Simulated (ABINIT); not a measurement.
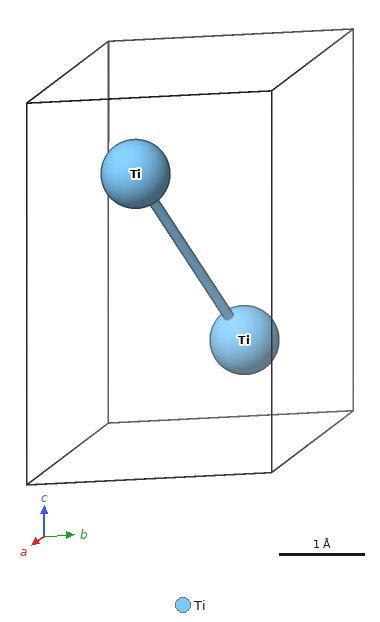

**Figure 1.** The starting structure (ball-and-stick view of the cell of the calculation, seen slightly off an axis).

**Ti: geometry relaxation (part 1 of 2)**

The run: geometry relaxation of Ti (P6₃/mmc, 2 atoms in the cell). Method and program: Kohn-Sham DFT of a periodic cell, revPBE with D3, JTH PAW PBE v2.0, no spin polarisation (ABINIT 10.8.3).

The structure derives from an entry of the Crystallography Open Database.

Log
```
.Version 10.8.3 of ABINIT
 Symmetries : space group P6_3/m m c (#194); Bravais hP (primitive hexag.)
================================================================================
 Values of the parameters that define the memory need of the present run
     intxc =       0    ionmov =      22      iscf =      17    lmnmax =      18
     lnmax =       6     mgfft =      36  mpssoang =       3    mqgrid =    3001
     natom =       2  nloc_mem =       2    nspden =       1   nspinor =       1
    nsppol =       1      nsym =      24    n1xccc =       1    ntypat =       1
    occopt =       3   xclevel =       2
       mpw =         846          nfft =       20736          nkpt =          56
 PAW method is used; the additional fine FFT grid is defined by:
   mgfftf=        48    nfftf =     43200
================================================================================
================================================================================

--------------------------------------------------------------------------------
------------- Echo of variables that govern the present computation ------------
--------------------------------------------------------------------------------
 -outvars: echo values of preprocessed input variables --------
            acell      1.8897261259E+00  1.8897261259E+00  1.8897261259E+00 Bohr
              amu      4.78800000E+01
          chkprim           0
      chksymtnons           0
          dilatmx      1.08000000E+00
             ecut      1.50000000E+01 Hartree
           ecutsm      5.00000000E-01 Hartree
           enunit           2
           ionmov          22
                       outvar_i_n : Printing only first  50 k-points.
              ixc          14
                       outvar_i_n : Printing only first  50 k-points.
         kptrlatt       10    0    0      0   10    0      0    0    6
          kptrlen      5.30635096E+01
            natom           2
            nband          16
            ngfft          24      24      36
          ngfftdg          30      30      48
             nkpt          56
            nstep         100
             nsym          24
            ntime          60
           ntypat           1
                       prtocc : prtvol=0, do not print more k-points.
           occopt           3
          optcell           1
        pawecutdg      3.00000000E+01 Hartree
         pawxcdev           0
           prtden           0
        prtebands           0
           prteig           0
            prtwf           0
            rprim      2.9500000000E+00  0.0000000000E+00  0.0000000000E+00
                      -1.4750000000E+00  2.5547749412E+00  0.0000000000E+00
                       0.0000000000E+00  0.0000000000E+00  4.6800000000E+00
          spgroup         194
           tolmxf      5.00000000E-04
           tolsym      1.00000000E-06
           tolvrs      1.00000000E-09
           tsmear      1.83746611E-03 Hartree
            typat      1  1
           useylm           1
           vdw_xc           6
                       outvars : Printing only first  50 k-points.
           xangst      1.4750000000E+00  8.5159164707E-01  3.5100000000E+00
                       9.5680578601E-18  1.7031832941E+00  1.1700000000E+00
            xcart      2.7873460357E+00  1.6092749841E+00  6.6329387019E+00
                       1.8081008912E-17  3.2185499681E+00  2.2109795673E+00
             xred      6.6666666667E-01  3.3333333333E-01  7.5000000000E-01
                       3.3333333333E-01  6.6666666667E-01  2.5000000000E-01
            znucl       22.00000

================================================================================

 chkinp: Checking input parameters for consistency.

================================================================================
== DATASET  1 ==================================================================

--- !DatasetInfo
iteration_state: {dtset: 1, }
dimensions: {natom: 2, nkpt: 56, mband: 16, nsppol: 1, nspinor: 1, nspden: 1, mpw: 846, }
cutoff_energies: {ecut:  15.0, pawecutdg:  30.0, }
electrons: {nelect:   2.40000000E+01, charge:   0.00000000E+00, occopt:   3.00000000E+00, tsmear:   1.83746611E-03, }
meta: {optdriver: 0, ionmov: 22, optcell: 1, iscf: 17, paral_kgb: 0, }
...

 Exchange-correlation functional for the present dataset will be:
  GGA: revPBE functional - ixc=14
  Zhang and Yang, PRL 80, 890 (1998)

 Real(R)+Recip(G) space primitive vectors, cartesian coordinates (Bohr,Bohr^-1):
 R(1)=  5.5746921  0.0000000  0.0000000  G(1)=  0.1793821  0.1035663  0.0000000
 R(2)= -2.7873460  4.8278250  0.0000000  G(2)=  0.0000000  0.2071326  0.0000000
 R(3)=  0.0000000  0.0000000  8.8439183  G(3)=  0.0000000  0.0000000  0.1130721
 Unit cell volume ucvol=  2.3802201E+02 bohr^3
 Angles (23,13,12)=  9.00000000E+01  9.00000000E+01  1.20000000E+02 degrees

 Coarse grid specifications (used for wave-functions):

 getcut: wavevector=  0.0000  0.0000  0.0000  ngfft=  24  24  36
         ecut(hartree)=     17.496   => boxcut(ratio)=   2.16184

 Fine grid specifications (used for densities):

 getcut: wavevector=  0.0000  0.0000  0.0000  ngfft=  30  30  48
         ecut(hartree)=     34.992   => boxcut(ratio)=   2.02242

--- Pseudopotential description ------------------------------------------------
- pspini: atom type   1  psp file is ./Ti.GGA_PBE-JTH.xml
 Pseudopotential format is: paw10
 basis_size (lnmax)=  6 (lmn_size= 18), orbitals=   0   0   1   1   2   2
 Spheres core radius: rc_sph= 2.30802695
 Shapefunction is BESSEL type: shapef(r,l)=aa(1,l)*jl(q(1,l)*r)+aa(2,l)*jl(q(2,l)*r)
 Radius for shape functions =  2.01037111
 Compensation charge density is not taken into account in XC energy/potential

   1.22378552E+03                                ecore*ucvol(ha*bohr**3)
--------------------------------------------------------------------------------

================================================================================

=== [ionmov=22] Limited-memory Broyden-Fletcher-Goldfarb-Shanno method
================================================================================

--- Iteration: ( 1/60) Internal Cycle: (1/1)
--------------------------------------------------------------------------------

---SELF-CONSISTENT-FIELD CONVERGENCE--------------------------------------------

--- !BeginCycle
iteration_state: {dtset: 1, itime: 1, icycle: 1, }
solver: {iscf: 17, nstep: 100, nline: 4, wfoptalg: 10, }
tolerances: {tolvrs: 1.00E-09, }
...

     iter   Etot(hartree)      deltaE(h)  residm     nres2
 ETOT  1  -115.25197871862    -1.153E+02 1.025E+01 5.412E+00
 ETOT  2  -117.26731718863    -2.015E+00 1.257E-01 4.866E+00
 ETOT  3  -117.25025595206     1.706E-02 9.508E-02 4.712E-01
 ETOT  4  -117.24935158295     9.044E-04 1.313E-02 4.118E-02
 ETOT  5  -117.24941507489    -6.349E-05 5.536E-03 3.464E-04
 ETOT  6  -117.24942004753    -4.973E-06 3.634E-03 1.258E-05
 ETOT  7  -117.24942077908    -7.316E-07 1.478E-03 4.496E-05
 ETOT  8  -117.24942063308     1.460E-07 9.481E-04 1.524E-06
 ETOT  9  -117.24942063939    -6.305E-09 1.128E-03 2.970E-08
 ETOT 10  -117.24942064109    -1.709E-09 7.431E-04 2.341E-09
 ETOT 11  -117.24942064133    -2.354E-10 1.428E-03 1.740E-09
 ETOT 12  -117.24942064136    -3.423E-11 5.029E-04 1.167E-10

 At SCF step   12       nres2   =  1.17E-10 < tolvrs=  1.00E-09 =>converged.

 Cartesian components of stress tensor (hartree/bohr^3)
  sigma(1 1)=  2.58044599E-04  sigma(3 2)=  0.00000000E+00
  sigma(2 2)=  2.58044598E-04  sigma(3 1)=  0.00000000E+00
  sigma(3 3)=  2.81037379E-04  sigma(2 1)=  0.00000000E+00

--- !ResultsGS
iteration_state: {dtset: 1, itime: 1, icycle: 1, }
comment   : Summary of ground state results
lattice_vectors:
- [  5.5746921,   0.0000000,   0.0000000, ]
- [ -2.7873460,   4.8278250,   0.0000000, ]
- [  0.0000000,   0.0000000,   8.8439183, ]
lattice_lengths: [   5.57469,    5.57469,    8.84392, ]
lattice_angles: [ 90.000,  90.000, 120.000, ] # degrees, (23, 13, 12)
lattice_volume:   2.3802201E+02
convergence: {deltae: -3.423E-11, res2:  1.167E-10, residm:  5.029E-04, diffor: null, }
etotal    :  -1.17249421E+02
entropy   :   0.00000000E+00
fermie    :   2.80467574E-01
cartesian_stress_tensor: # hartree/bohr^3
- [  2.58044599E-04,   0.00000000E+00,   0.00000000E+00, ]
- [  0.00000000E+00,   2.58044598E-04,   0.00000000E+00, ]
- [  0.00000000E+00,   0.00000000E+00,   2.81037379E-04, ]
pressure_GPa:  -7.8174E+00
xred      :
- [  6.6667E-01,   3.3333E-01,   7.5000E-01, Ti]
- [  3.3333E-01,   6.6667E-01,   2.5000E-01, Ti]
cartesian_forces: # hartree/bohr
- [ -3.92447550E-29,  -1.56862868E-29,  -0.00000000E+00, ]
- [  3.92447550E-29,   1.56862868E-29,  -0.00000000E+00, ]
force_length_stats: {min:   4.22635823E-29, max:   4.22635823E-29, mean:   4.22635823E-29, }
...

 Integrated electronic density in atomic spheres:
 ------------------------------------------------
 Atom  Sphere_radius  Integrated_density
    1        2.30803         10.13223335
    2        2.30803         10.13223335

---OUTPUT-----------------------------------------------------------------------

 Cartesian coordinates (xcart) [bohr]
  2.78734603571398E+00  1.60927498406672E+00  6.63293870193631E+00
  1.80810089123980E-17  3.21854996813344E+00  2.21097956731210E+00
 Reduced coordinates (xred)
  6.66666666666666E-01  3.33333333333333E-01  7.50000000000000E-01
  3.33333333333333E-01  6.66666666666666E-01  2.50000000000000E-01
 Cartesian forces (fcart) [Ha/bohr]; max,rms= 3.92448E-29 2.44009E-29 (free atoms)
 -3.92447549708793E-29 -1.56862868167382E-29 -0.00000000000000E+00
  3.92447549708793E-29  1.56862868167382E-29 -0.00000000000000E+00
 Gradient of E wrt nuclear positions in reduced coordinates (gred)
  2.18777424381294E-28 -3.36580652894298E-29  0.00000000000000E+00
 -2.18777424381294E-28  3.36580652894298E-29 -0.00000000000000E+00
 Scale of Primitive Cell (acell) [bohr]
  1.88972612590778E+00  1.88972612590778E+00  1.88972612590778E+00
 Real space primitive translations (rprimd) [bohr]
  5.57469207142796E+00  0.00000000000000E+00  0.00000000000000E+00
 -2.78734603571398E+00  4.82782495220016E+00  0.00000000000000E+00
  0.00000000000000E+00  0.00000000000000E+00  8.84391826924842E+00
 Unitary Cell Volume (ucvol) [Bohr^3]=  2.38022010230241E+02
 Angles (23,13,12)= [degrees]
  9.00000000000000E+01  9.00000000000000E+01  1.19999999999651E+02
 Lengths [Bohr]
  5.57469207142796E+00  5.57469207148672E+00  8.84391826924842E+00
 Stress tensor in cartesian coordinates (strten) [Ha/bohr^3]
  2.58044599042054E-04  0.00000000000000E+00  0.00000000000000E+00
  0.00000000000000E+00  2.58044598427636E-04  0.00000000000000E+00
  0.00000000000000E+00  0.00000000000000E+00  2.81037379020813E-04
 Total energy (etotal) [Ha]= -1.17249420641364E+02

--- Iteration: ( 2/60) Internal Cycle: (1/1)
--------------------------------------------------------------------------------

---SELF-CONSISTENT-FIELD CONVERGENCE--------------------------------------------

--- !BeginCycle
iteration_state: {dtset: 1, itime: 2, icycle: 1, }
solver: {iscf: 17, nstep: 100, nline: 4, wfoptalg: 10, }
tolerances: {tolvrs: 1.00E-09, }
...

     iter   Etot(hartree)      deltaE(h)  residm     nres2
 ETOT  1  -117.26068716757    -1.173E+02 4.106E+01 2.451E+00
 ETOT  2  -117.25291533646     7.772E-03 3.357E-01 5.929E-01
 ETOT  3  -117.25068381581     2.232E-03 3.664E-02 1.135E-02
 ETOT  4  -117.25072337517    -3.956E-05 1.153E-03 3.244E-04
 ETOT  5  -117.25072383758    -4.624E-07 1.741E-04 6.791E-06
 ETOT  6  -117.25072385645    -1.887E-08 3.614E-05 3.293E-07
 ETOT  7  -117.25072385683    -3.791E-10 1.022E-04 8.171E-09
 ETOT  8  -117.25072385695    -1.216E-10 2.422E-05 9.491E-10

 At SCF step    8       nres2   =  9.49E-10 < tolvrs=  1.00E-09 =>converged.

 Cartesian components of stress tensor (hartree/bohr^3)
  sigma(1 1)=  1.82576414E-04  sigma(3 2)=  0.00000000E+00
  sigma(2 2)=  1.82576414E-04  sigma(3 1)=  0.00000000E+00
  sigma(3 3)=  2.05067367E-04  sigma(2 1)=  0.00000000E+00

--- !ResultsGS
iteration_state: {dtset: 1, itime: 2, icycle: 1, }
comment   : Summary of ground state results
lattice_vectors:
- [  5.5302547,   0.0000000,   0.0000000, ]
- [ -2.7651274,   4.7893411,   0.0000000, ]
- [  0.0000000,   0.0000000,   8.7734210, ]
lattice_lengths: [   5.53025,    5.53025,    8.77342, ]
lattice_angles: [ 90.000,  90.000, 120.000, ] # degrees, (23, 13, 12)
lattice_volume:   2.3237525E+02
convergence: {deltae: -1.216E-10, res2:  9.491E-10, residm:  2.422E-05, diffor: null, }
etotal    :  -1.17250724E+02
entropy   :   0.00000000E+00
fermie    :   2.89374701E-01
cartesian_stress_tensor: # hartree/bohr^3
- [  1.82576414E-04,   0.00000000E+00,   0.00000000E+00, ]
- [  0.00000000E+00,   1.82576414E-04,   0.00000000E+00, ]
- [  0.00000000E+00,   0.00000000E+00,   2.05067367E-04, ]
pressure_GPa:  -5.5922E+00
xred      :
- [  6.6667E-01,   3.3333E-01,   7.5000E-01, Ti]
- [  3.3333E-01,   6.6667E-01,   2.5000E-01, Ti]
cartesian_forces: # hartree/bohr
- [ -9.73787053E-29,   5.05994596E-28,  -0.00000000E+00, ]
- [  9.73787053E-29,  -5.05994596E-28,  -0.00000000E+00, ]
force_length_stats: {min:   5.15279675E-28, max:   5.15279675E-28, mean:   5.15279675E-28, }
...

 Integrated electronic density in atomic spheres:
 ------------------------------------------------
 Atom  Sphere_radius  Integrated_density
    1        2.30803         10.16476776
    2        2.30803         10.16476776

---OUTPUT-----------------------------------------------------------------------

 Cartesian coordinates (xcart) [bohr]
  2.76512735968455E+00  1.59644702547991E+00  6.58006578474086E+00
 -5.01780660648817E-17  3.19289405095982E+00  2.19335526158029E+00
 Reduced coordinates (xred)
  6.66666666666666E-01  3.33333333333333E-01  7.50000000000000E-01
  3.33333333333333E-01  6.66666666666666E-01  2.50000000000000E-01
 Cartesian forces (fcart) [Ha/bohr]; max,rms= 5.05995E-28 2.97497E-28 (free atoms)
 -9.73787053143755E-29  5.05994595532216E-28 -0.00000000000000E+00
  9.73787053143755E-29 -5.05994595532216E-28 -0.00000000000000E+00
 Gradient of E wrt nuclear positions in reduced coordinates (gred)
  5.38529044630877E-28 -2.69264522315439E-27 -0.00000000000000E+00
 -5.38529044630877E-28  2.69264522315439E-27 -0.00000000000000E+00
 Scale of Primitive Cell (acell) [bohr]
  1.87466261673529E+00  1.87466261673529E+00  1.87466261673529E+00
 Real space primitive translations (rprimd) [bohr]
  5.53025471936910E+00  0.00000000000000E+00  0.00000000000000E+00
 -2.76512735968455E+00  4.78934107643973E+00  0.00000000000000E+00
  0.00000000000000E+00  0.00000000000000E+00  8.77342104632114E+00
 Unitary Cell Volume (ucvol) [Bohr^3]=  2.32375252092373E+02
 Angles (23,13,12)= [degrees]
  9.00000000000000E+01  9.00000000000000E+01  1.19999999999651E+02
 Lengths [Bohr]
  5.53025471936910E+00  5.53025471942739E+00  8.77342104632114E+00
 Stress tensor in cartesian coordinates (strten) [Ha/bohr^3]
  1.82576414382029E-04  0.00000000000000E+00  0.00000000000000E+00
  0.00000000000000E+00  1.82576413739859E-04  0.00000000000000E+00
  0.00000000000000E+00  0.00000000000000E+00  2.05067367344516E-04
 Total energy (etotal) [Ha]= -1.17250723856949E+02

 Difference of energy with previous step (new-old):
           Absolute (Ha)=-1.30322E-03
           Relative     =-1.11148E-05

--- Iteration: ( 3/60) Internal Cycle: (1/1)
--------------------------------------------------------------------------------

---SELF-CONSISTENT-FIELD CONVERGENCE--------------------------------------------

--- !BeginCycle
iteration_state: {dtset: 1, itime: 3, icycle: 1, }
solver: {iscf: 17, nstep: 100, nline: 4, wfoptalg: 10, }
tolerances: {tolvrs: 1.00E-09, }
...
```

Command: `abinit run.abi > log 2>&1`.
